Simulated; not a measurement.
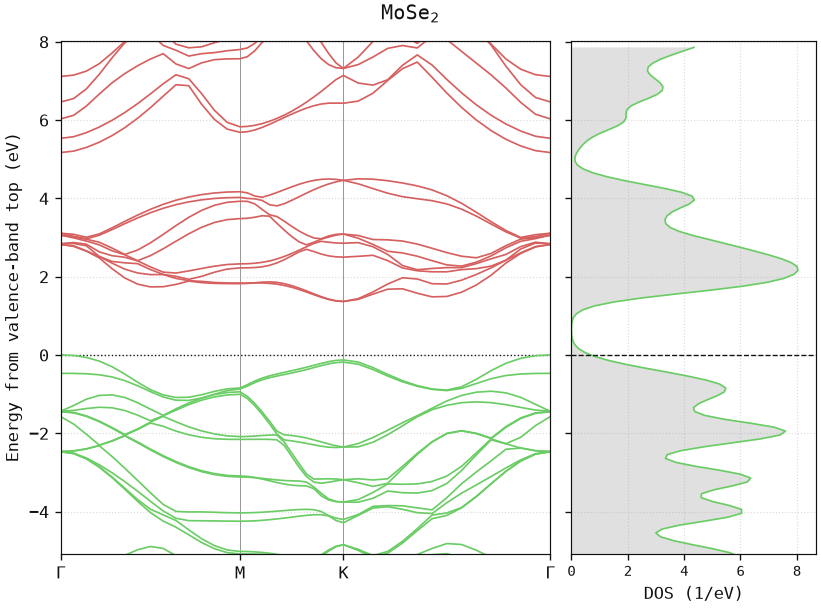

Band structure and density of states. Energies are counted from the top of the valence band. The DOS curve is built from the levels of the k mesh with Gaussians 0.55 eV wide, which also blur the band edges; ripples of that width can come from the mesh.

This input was run:

```yaml
crystal:
  lattice:
    - [3.3210629485, 0.0, 0.0]
    - [-1.6605314743, 2.876124881, 0.0]
    - [0.0, 0.0, 22.89380692]
  atoms:
    - { symbol: Mo, position: [0.3333333333, 0.6666666667, 0.85196345] }
    - { symbol: Mo, position: [0.6666666667, 0.3333333333, 0.14803655] }
    - { symbol: Se, position: [0.6666666667, 0.3333333333, 0.77976206] }
    - { symbol: Se, position: [0.3333333333, 0.6666666667, 0.07576083] }
    - { symbol: Se, position: [0.6666666667, 0.3333333333, 0.92423917] }
    - { symbol: Se, position: [0.3333333333, 0.6666666667, 0.22023794] }
hamiltonian:
  xc: r2scan
  pseudopotentials: { kind: paw }
kpoints:
  mp_grid: { grid: [9, 9, 2] }
  band_path:
    path:
      - [[0.0, 0.0, 0.0], [0.5, 0.0, 0.0], [0.3333333333, 0.3333333333, 0.0], [0.0, 0.0, 0.0], [0.0, 0.0, 0.5], [0.5, 0.0, 0.5], [0.3333333333, 0.3333333333, 0.5], [0.0, 0.0, 0.5]]
      - [[0.5, 0.0, 0.5], [0.5, 0.0, 0.0]]
      - [[0.3333333333, 0.3333333333, 0.0], [0.3333333333, 0.3333333333, 0.5]]
    npoints: 14
scf:
  occupations: { method: fermi_dirac, width: 0.05 }
  n_extra_bands: 15
output:
  forces: true
  stress: true
  eigenvalues: true
  fatbands: true
```

System: a slab of MoSe2, 6 atoms in the cell.

r2SCAN, built-in PAW, no spin polarisation, no spin-orbit coupling, 9×9×2 k mesh, 500 eV cutoff, Fermi-Dirac smearing of 0.05 eV.

> What does the band structure say about the gap?

A semiconductor. The gap along this path is 1.36 eV and indirect, from the valence-band top at Γ to the conduction-band bottom at K; the smallest direct gap is 1.49 eV, at K.

> How much do the top valence band and the lowest conduction band disperse along the path?

The top valence band spans 1.1 eV and the lowest conduction band 1.5 eV.

Spin-orbit coupling is left out, which matters for Mo and Se. The PAW data sets were made with another functional. The spacing between the layers, which shifts such gaps, was taken as given. LDA, GGA and most meta-GGA functionals understate gaps.

Cost: a run of the r2SCAN band structure behind this (6 atoms in its input) needed 1.7 min of wall time on one thread of Intel Xeon at 2.3 GHz, with a peak memory of 1.5 GiB. Launch command: `dft run input.yaml --threads 1 --pin off --max-ram 3584MiB --backend cpu --events-out ev --progress --plain --runs-dir out`. The host was shared, and the program was a development build.
